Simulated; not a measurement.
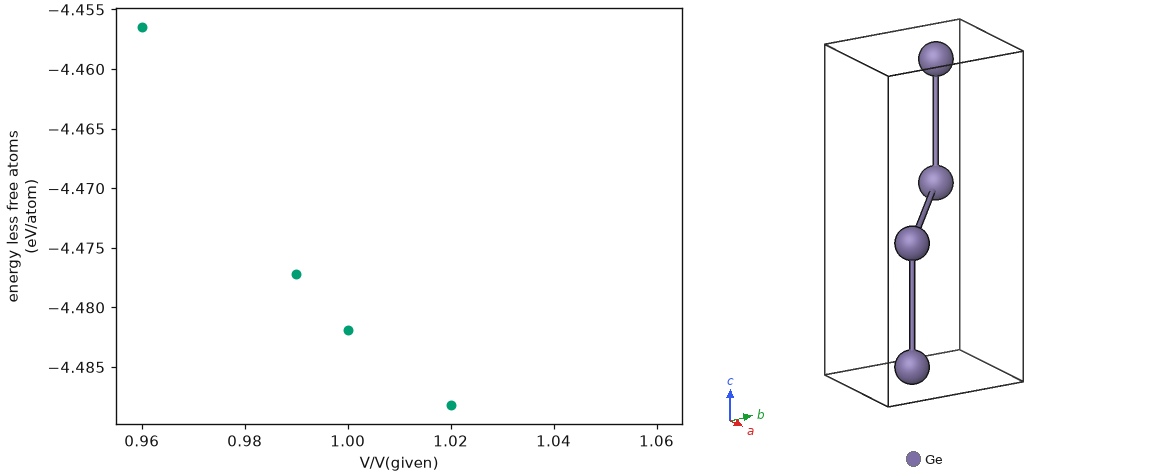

Plotted: energy less free atoms against V/V(given) for Ge, space group P6_3/mmc (No. 194). The conventional cell is drawn beside the plot.

The given structure:
```yaml
crystal:
  lattice:
    - [3.99759, 0.00000, 0.00000]
    - [-1.99879, 3.46201, 0.00000]
    - [0.00000, 0.00000, 6.59938]
  atoms:
    - { symbol: Ge, position: [0.66667, 0.33333, 0.06290] }
    - { symbol: Ge, position: [0.33333, 0.66667, 0.56290] }
    - { symbol: Ge, position: [0.66667, 0.33333, 0.43710] }
    - { symbol: Ge, position: [0.33333, 0.66667, 0.93710] }
```

Method: periodic Kohn-Sham DFT of a crystal at fixed atoms, scaled to the stated factor times the given cell; pressure positive in compression, energy less spherical unpolarised free atoms. Level: PBE.

| setting | value |
| --- | --- |
| method | all-electron LAPW |
| relativity | scalar |
| k mesh | 11×11×6 |
| occupations | Fermi–Dirac |
| smearing width | 0.05 eV |
| basis error target | 1 (meV/atom) |
| nucleus | Gaussian |

V(given) is 22.83 Å³/atom.

The point at V/V(given) 1.06 is left out of the plot. What does the calculation give there?

```tsv
V/V(given)	energy less free atoms (eV/atom)
1.06	-4.4900
```

Limits of the calculation: the atomic fractions, and in a volume scan the shape, are frozen while scaling, which makes layered, chain and framework solids too stiff.

Timing: 5 timed runs behind this (inputs of 4 atoms) took 97 s to 3.5 min of wall time each (median 1.9 min), on one thread of Arm Neoverse V1. Launch command: `dft run input.yaml --threads 1 --pin off --max-ram 4096MiB --backend cpu --events-out ev --progress --plain --runs-dir out`. The hosts were shared, so the times are rough. The program was a development build.
